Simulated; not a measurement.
**WO₃: single-point calculation**

The run: single-point calculation of WO₃ (P4/nmm, 8 atoms in the cell). Method and program: DFT PBE, scalar-relativistic, plane waves, PAW, no spin polarisation.

The structure derives from a Materials Project entry. Figures and captions count atoms from 1; the log counts them from 0 in places.

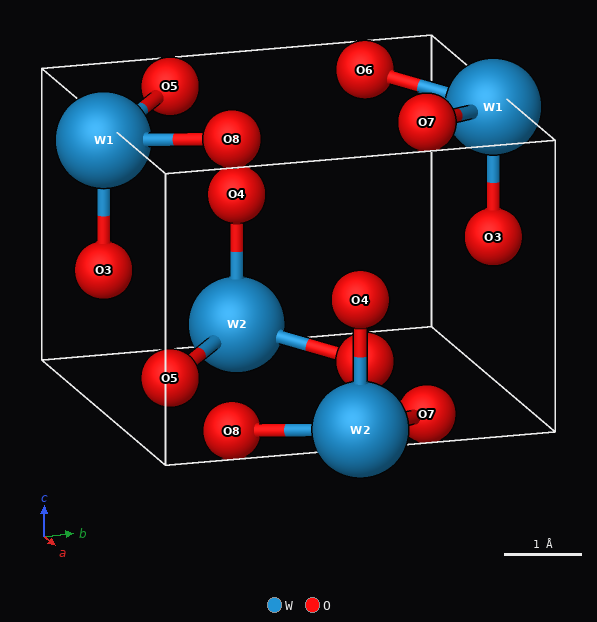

The input geometry (ball-and-stick view of the cell of the calculation, seen slightly off an axis; atoms are numbered from 1 in the order of the input). An atom can appear more than once, as a periodic image. Near neighbours in the periodic cell (some may lie outside the picture): W has 6 O at 1.76 to 2.19 Å; O has 2 W at 1.76 to 2.19 Å.

## Input file
```yaml
crystal:
  lattice:
    - [5.32499735, 0.0, 0.0]
    - [0.0, 5.32499735, 0.0]
    - [0.0, 0.0, 3.94449455]
  atoms:
    - { symbol: W, position: [0.5, 0.0, 0.93481815] }
    - { symbol: W, position: [0.0, 0.5, 0.06518185] }
    - { symbol: O, position: [0.5, 0.0, 0.48917671] }
    - { symbol: O, position: [0.0, 0.5, 0.51082329] }
    - { symbol: O, position: [0.25, 0.25, 0.0] }
    - { symbol: O, position: [0.25, 0.75, 0.0] }
    - { symbol: O, position: [0.75, 0.75, 0.0] }
    - { symbol: O, position: [0.75, 0.25, 0.0] }
basis:
  ecutwfc: 420
kpoints:
  mp_grid: { grid: [4, 4, 4] }
hamiltonian:
  xc: pbe
scf:
  occupations: { method: gaussian, width: 0.1 }
output:
  forces: true
  stress: true
  eigenvalues: true
```

Launch command:
```bash
dft run input.yaml --threads 4 --pin off --max-ram 10240MiB --backend cpu --events-out ev --progress --plain --runs-dir out
```

## Log
```
Engine: dft, aarch64-unknown-linux-gnu
Pseudopotentials: kind: paw
Pseudopotential: W, paw, valence charge 14, recommended cutoff 420 eV (normal), W.paw
Pseudopotential: O, paw, valence charge 6, recommended cutoff 420 eV (normal), O.paw
Functional definition: PBE
  parameter kappa = 0.804
  parameter beta = 0.06672455060314922
  exchange = pbe_x(kappa = kappa, mu = beta*pi^2/3)
  correlation = pbe_c(beta = beta)
Crystal: 8 atoms, lattice volume = 111.848 Å³
Basis set: ecut = 420 eV, 2165 PW (Γ), exchange–correlation on 72×72×54 points (8 copies of the dense FFT grid, shifted against one another)
Bands: 40, of which v1, the nominal top of the filled ones, is band 32 counted from 1 (31 counted from 0)
Symmetry: 16 space group operations
Space group: P4/nmm (ITA 129), of the structure as read, at distance tolerance 4.8e-5 Å
k-points: 18 of 64
Non-local potential: W, projectors of the file, l = 0: 3, l = 1: 2, l = 2: 2, l = 3: 1
Non-local potential: O, projectors of the file, l = 0: 2, l = 1: 2, l = 2: 1
PAW form: soft (Blöchl's): semilocal exchange-correlation on the pseudo side does not see the compensation charge
PAW one-centre angular grid: W, 590 points (default); XC on 64 Gauss nodes
PAW one-centre angular grid: O, 110 points (default); XC on 64 Gauss nodes
Initial density: superposition of atomic densities (neutral atoms: chi_scale 0, normalization atom), corrected by the library's trained network
Initial wavefunctions: pseudopotential atomic-orbital guess
Functional: x = pbe(κ = 0.804, μ = 0.2195149727645171), c = pbe(β = 0.06672455060314922)
SCF iter   1: F=—  HF=-24176.727067 eV  |F-HF|=—  |Δ(HF+E_count)|=         —  Δρ=2.78e-3  dr2=4.88e-3  ethr=1.77e-3  ⟨swp⟩=5.6  Hψ=2880  notcnv=0  defer=2
preconditioner: auto → Resta (q_TF=auto, 2.486 Å⁻¹)  ε∞=5.6  [insulator: Δε(μ)=0.634 eV  Ē_g=11.394 eV  σ=0.100 eV  W_gap=1.00  n_scr=30 (ndim 8)  ℏωp=24.3 eV  f_vac=0.199  D(μ)=0.00/eV (n_scr^D=0)  ε∞_Penn≈5.6]
SCF iter   2: F=—  HF=-24176.727327 eV  |F-HF|=—  |Δ(HF+E_count)|=   2.60e-4  Δρ=1.62e-3  dr2=1.30e-3  ethr=7.63e-6  ⟨swp⟩=2.0  Hψ=1397  notcnv=0  defer=3
SCF iter   3: F=—  HF=-24176.727567 eV  |F-HF|=—  |Δ(HF+E_count)|=   2.40e-4  Δρ=7.17e-4  dr2=4.31e-4  ethr=2.03e-6  ⟨swp⟩=2.1  Hψ=1078  notcnv=0
automatic band count: iteration 3 solves 39 bands in place of 40: the levels show a gap, and the empty bands left out lie too high to hold charge; the band table lists the bands solved (type scf.n_extra_bands for more)
SCF iter   4: F=—  HF=-24176.727641 eV  |F-HF|=—  |Δ(HF+E_count)|=   7.39e-5  Δρ=1.16e-4  dr2=1.37e-5  ethr=6.73e-7  ⟨swp⟩=2.6  Hψ=1182  notcnv=0
SCF iter   5: F=—  HF=-24176.726860 eV  |F-HF|=—  |Δ(HF+E_count)|=   7.82e-4  Δρ=6.46e-5  dr2=4.66e-6  ethr=2.14e-8  ⟨swp⟩=2.0  Hψ=1200  notcnv=0
SCF iter   6: F=—  HF=-24176.726861 eV  |F-HF|=—  |Δ(HF+E_count)|=   7.92e-7  Δρ=4.30e-5  dr2=1.63e-6  ethr=7.28e-9  ⟨swp⟩=2.0  Hψ=1114  notcnv=0
SCF iter   7: F=—  HF=-24176.726860 eV  |F-HF|=—  |Δ(HF+E_count)|=   1.29e-7  Δρ=8.62e-6  dr2=1.27e-7  ethr=2.54e-9  ⟨swp⟩=2.0  Hψ=1015  notcnv=0
SCF iter   8: F=-24176.726861 eV  HF=-24176.726861 eV  |F-HF|=4.11e-9  |Δ(HF+E_count)|=   7.96e-8  Δρ=1.99e-6  dr2=7.52e-9  ethr=1.56e-10  ⟨swp⟩=6.9  Hψ=2545  notcnv=0
SCF 1 converged in 8 iterations: F = -24176.726861 eV  dr2 = 7.52e-9
  greatest PAW one-centre occupation: 1.000 electrons in one spin orbital (limit 2), on the W atom at site 1 (counted from 0), in its partial waves of l = 0
```

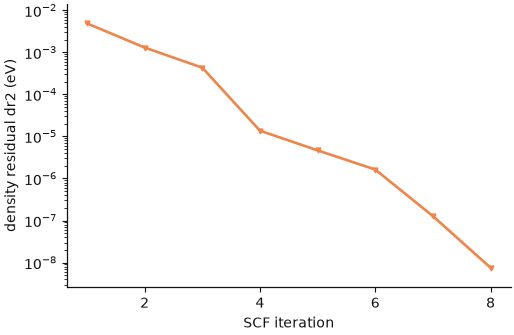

Convergence of the self-consistent field: density residual dr2 against the SCF iteration. The residual falls at every step.

```
SCF converged after 8 iterations
Free energy (F): -24176.726861 eV
Harris-Foulkes:  -24176.726861 eV  (|F-HF|=4.11e-9)
Internal energy: -24176.726860 eV  (E = F + TS)
E sigma→0 (E₀):  -24176.726860 eV
Entropy (-TS):   -0.000000 eV (-0.000 meV/atom)
Fermi energy:    6.343633 eV
--- Per-component energies (eV) ---
  E_band       = -708.445390
  E_kinetic    = 1940.708239
  E_local      = -5473.038057  (includes V_loc(G=0)·N_el)
  E_nonlocal   = 283.187715
  E_hartree    = 2017.890439
  E_xc         = -970.443100
  E_vxc        = -1033.765637  (∫ρ·V_xc dr)
  E_paw        = -18071.484495  (= ΣΔE_a)
  E_vpaw       = -461.330213  (= ΣTr[D̂ρ^β])
  E_aug_tail   = 0.014761  (compensation charges beyond the density's cutoff)
  E_ewald      = -3903.562361
  E_smearing   = -0.000000  (= −TS)
  E_closure    = -0.000000  (closes the sum)
  Σ components = -24176.726861   (vs F -24176.726861, Δ=0.00e0)
--- Forces (eV/Å), atoms counted from 1 ---
  atom   1  W      0.00000000     0.00000000    -0.09078203
  atom   2  W      0.00000000     0.00000000     0.09078203
  atom   3  O      0.00000000     0.00000000     0.04415995
  atom   4  O      0.00000000     0.00000000    -0.04415995
  atom   5  O      0.00000000    -0.00000000     0.00000000
  atom   6  O      0.00000000    -0.00000000     0.00000000
  atom   7  O      0.00000000     0.00000000     0.00000000
  atom   8  O     -0.00000000     0.00000000    -0.00000000
  max |Σ_I F_I| component: 2.96e-29 eV/Å
--- Stress (GPa, compression-positive) ---
        3.480166       0.000000       0.000000
        0.000000       3.480166       0.000000
        0.000000       0.000000       3.429252
  P = ⅓ Tr σ = 3.4632 GPa (34.632 kbar)
--- Band table (eV; the first three rows and the last of 18) ---
  k-point 0: bands = ["-68.7204", "-68.7199", "-33.0490", "-33.0446", "-33.0137", "-33.0137", "-32.9431", "-32.9431", "-12.4501", "-11.6957", "-11.6454", "-11.5032", "-10.4666", "-10.4666", "-1.1064", "-0.8007", "0.4533", "2.0046", "2.0046", "2.7755", "3.1237", "3.1237", "3.3632", "3.3632", "3.4875", "4.4512", "4.4512", "4.5549", "4.8149", "4.8948", "4.8948", "6.0211", "6.6557", "7.5391", "7.5391", "10.9024", "10.9024", "10.9095", "11.4172"]
  k-point 1: bands = ["-68.7203", "-68.7198", "-33.0720", "-33.0672", "-33.0125", "-33.0125", "-32.9421", "-32.9421", "-12.2976", "-11.6378", "-11.2108", "-11.1566", "-10.4575", "-10.4575", "-1.1055", "-0.8022", "0.4932", "0.9807", "1.1013", "1.1013", "1.3784", "2.8938", "2.8938", "3.3503", "3.3503", "4.0046", "4.7030", "4.8805", "4.8805", "5.1107", "5.1107", "6.0243", "6.6637", "8.7733", "8.7733", "11.1657", "11.1657", "11.4141", "11.5084"]
  k-point 2: bands = ["-68.7202", "-68.7198", "-33.0949", "-33.0898", "-33.0112", "-33.0112", "-32.9410", "-32.9410", "-12.2042", "-11.6301", "-10.6918", "-10.6172", "-10.4483", "-10.4483", "-1.1043", "-0.8651", "-0.4494", "-0.4474", "0.5338", "0.5618", "0.5618", "2.5520", "2.5520", "3.2643", "3.2643", "3.7394", "4.5952", "4.8885", "4.8885", "5.7389", "5.7389", "6.0282", "6.6709", "9.8667", "9.8667", "11.4107", "11.5070", "11.5975", "11.5975"]
  k-point 17: bands = ["-68.7200", "-68.7200", "-33.0923", "-33.0923", "-33.0154", "-33.0154", "-32.9372", "-32.9372", "-11.8936", "-11.8936", "-10.6524", "-10.6524", "-10.4875", "-10.4875", "-0.9809", "-0.9809", "-0.4774", "-0.4774", "0.5007", "0.5007", "2.4870", "2.4870", "2.5918", "2.5918", "3.6525", "3.6525", "4.0486", "4.0486", "4.2106", "4.2106", "5.7148", "5.7148", "9.8907", "9.8907", "10.0767", "10.0767", "11.5890", "11.5890", "12.8056"]
```

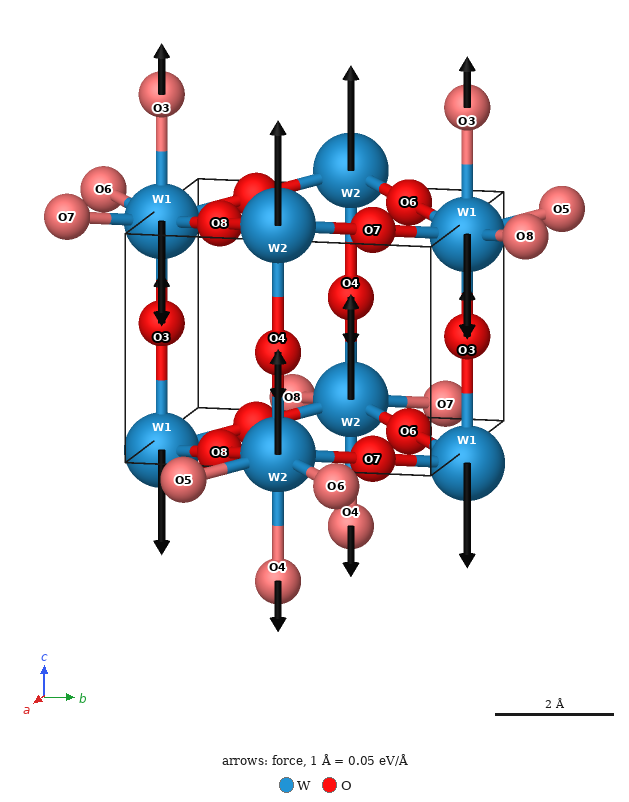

Forces on the atoms as black arrows (ball-and-stick view of the cell of the calculation, seen slightly off an axis; neighbours outside the cell are drawn fainter; atoms are numbered from 1 in the order of the input). The largest act on W1, W2 (0.09 eV/Å); O3, O4 (0.04 eV/Å). The geometry is not a stationary point of this energy.

## Summary

```tsv
quantity	value
outcome	converged
space group (tolerance 0.01 Å)	P4/nmm (129)
electrons treated	64
free energy	−24176.7269 eV
Fermi energy	6.344 eV
gap on the k-point mesh	0.63 eV
pressure	3.46 GPa
largest force (length of the vector)	0.091 eV/Å
hardware	4 threads of Arm Neoverse V2, 24 GiB of memory available, shared host
wall time	1.2 s (CPU time 4.5 s)
peak memory	0.43 GiB
```

Spin–orbit coupling is left out, which matters for W.
